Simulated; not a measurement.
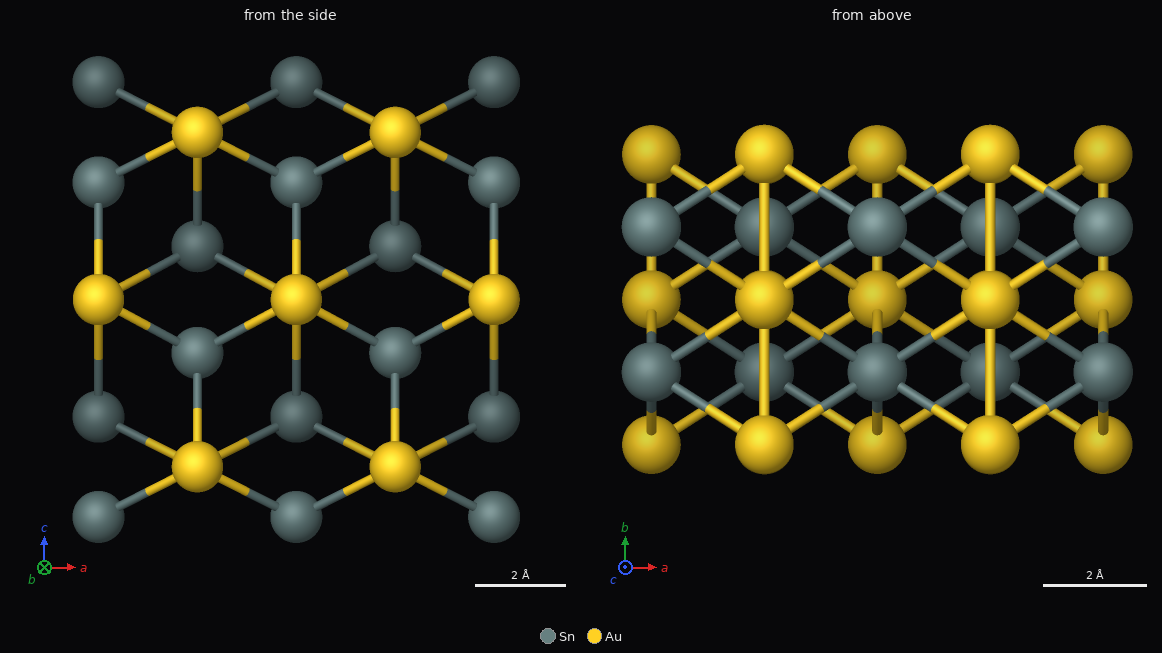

A ball-and-stick picture of a periodic slab, seen from the side and from above. The surface normal points up in side views; the vacuum is left out. 2×1 cells are drawn in the plane, with atoms at the edges repeated.

The cell holds 6 Sn, 6 Au. The slab was cut from bulk SnAu (P6_3/mmc).

Give the termination of both faces.

The top face ends in Sn, the bottom face in Sn. The two faces are alike.

How far apart are the outermost atoms along the normal?

About 10 Å from the lowest to the highest atom.

What layers make up the slab, from top to bottom?

Nine planes: Sn / Au / Sn / Sn / Au / Sn / Sn / Au / Sn.

Along which plane was the crystal cut?

(1 0 0).

Computational set-up: DFT PBE, scalar-relativistic, plane waves, PAW, a kinetic-energy cutoff of 420 eV, 8×6×1 k-mesh, Gaussian smearing of 0.1 eV, no spin polarisation.

State the work functions.

4.28 eV on both faces.

Origin of the cell: a structure based on an entry of the Crystallography Open Database, from which, or from its relaxed cell, a slab was cut. The atoms were relaxed in a fixed cell with the program, DFT PBE, scalar-relativistic, plane waves, PAW.

Run time: the PBE relaxation behind this (12 atoms in its input) took 6.3 min of wall time on 2 threads of Arm Neoverse V2, with a peak memory of 1.7 GiB. Launch command: `dft run input.yaml --threads 2 --pin off --max-ram 5120MiB --backend cpu --events-out ev --progress --plain --runs-dir out`. The host was shared, so the time is rough. The program was a development build.
